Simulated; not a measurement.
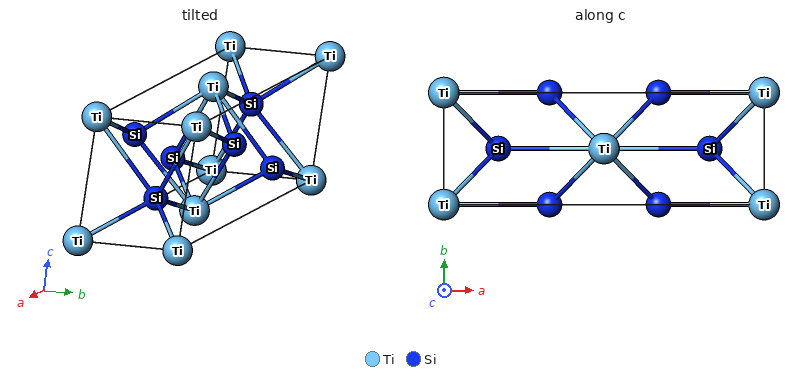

A ball-and-stick rendering, viewed slightly off an axis and along the c axis. The frame is the conventional unit cell; atoms at its boundary are shown with their periodic copies.

Give a description of the structure.

The structure is one of TiSi2. The symmetry is that of Cm (No. 8), on a base-centred monoclinic lattice. Atoms per cell: 6 (2 Ti, 4 Si). Counting atoms within bonding range gives coordination numbers of Ti 10 and Si 7. Some metal-metal contacts may not be counted.

Its origin is a structure listed in the Materials Project. The cell was then strained or its atoms displaced on purpose. It was set up as input for a calculation with the program.

The PBE single point behind this (3 atoms in its input) was stopped at its time limit after 2.7 min of wall time on one thread (processor not recorded). The program was a development build.
